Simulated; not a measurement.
```
Ir W
1.0
     5.51517    0.00000    0.00000
    -2.75759    4.77628    0.00000
     0.00000    0.00000    4.40917
Ir W
6 2
Direct
  0.66755 0.83377 0.75000
  0.33245 0.16623 0.25000
  0.83377 0.16623 0.25000
  0.16623 0.33245 0.75000
  0.16623 0.83377 0.75000
  0.83377 0.66755 0.25000
  0.66667 0.33333 0.75000
  0.33333 0.66667 0.25000
```

Space group P6_3/mmc; the calculation finds a residual pressure of about 5 GPa at this fixed cell. Spin-orbit coupling, left out here, splits and shifts the levels of such heavy elements, by tenths of an eV up to several eV. The cell comes from a database of computed structures, not from a measurement.

The calculation used an electronic-structure code, DFT PBE, scalar-relativistic, plane waves, PAW.

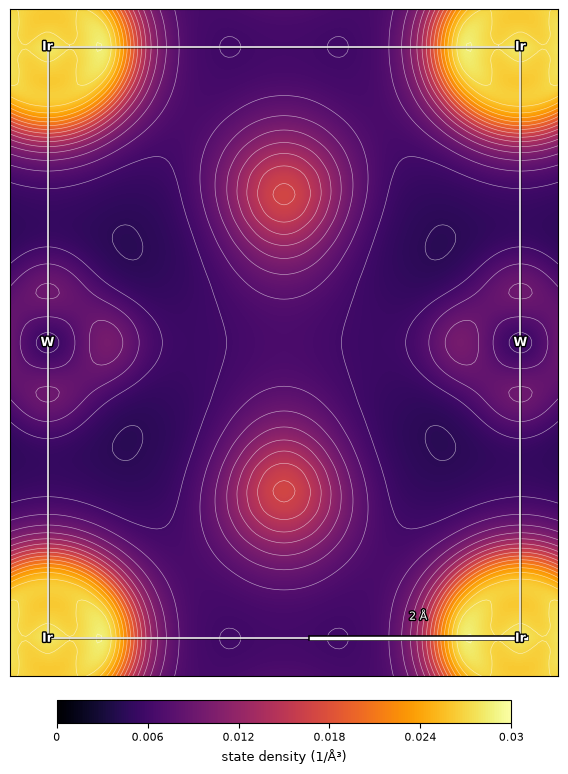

Ir₃W. Density of the Kohn–Sham states from −7.3 to −3.6 eV about the Fermi level (the middle third of the occupied valence band), scaled to one electron a cell: a map on the (11̄0) plane of the conventional cell.

In a PAW calculation such maps are meaningful between the atoms, not at the nuclei.

> Describe these states.

Projected on a minimal set of atomic orbitals (Löwdin), they are Ir 5d (75 %) and W 5d (15 %). In space (atomic cells sized by Bader volumes) the density divides as Ir about 85 % and W about 15 %.

Run time: 23 s on 2 threads of Arm Neoverse V1, with other jobs on the host, peak memory 0.71 GiB.
